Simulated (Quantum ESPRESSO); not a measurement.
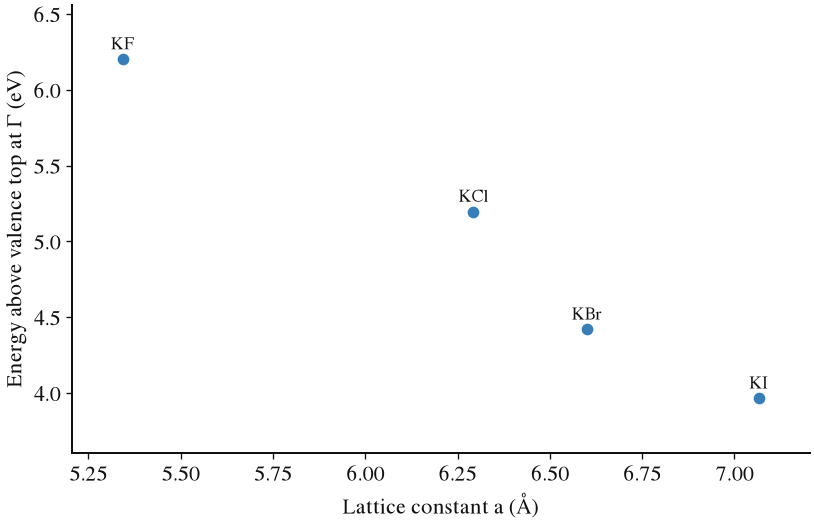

Lowest conduction level at Γ, counted from the valence-band top at Γ, for four rocksalt crystals against the lattice constant, each in its database cell. All by Quantum ESPRESSO with PBE, without spin-orbit coupling, no moments; potentials: SG15 PBE 1.2 (KF, KCl and KBr); PseudoDojo 0.4.1 SR PBE standard (KI).

Q: How does the value at Γ change from F to I?

A: KF 6.20, KCl 5.20, KBr 4.42 and KI 3.96 eV: it falls at each step to the heavier element.

```csv
compound,a (Å),k mesh,Γ (eV)
KF,5.344,6×6×6,6.20
KCl,6.293,6×6×6,5.20
KBr,6.600,6×6×6,4.42
KI,7.066,7×7×7,3.96
```

LDA, GGA and most meta-GGA functionals understate gaps. Spin-orbit coupling is left out, which matters for I and Br. KCl: this potential file gives levels or pressures that part from those of other sets. The cells aren't all at rest for this functional, so they lie at different pressures.

Wall-clock times with 2 atoms in the input: PBE single point (3 runs), 5.5 to 7 s each on 4 MPI ranks; PBE band structure, 2.7 min on one thread. They ran on various Arm Neoverse and Intel Xeon processors. This isn't a like-for-like benchmark. The hosts were shared with other jobs, which can slow a run. The version of Quantum ESPRESSO was 7.5.
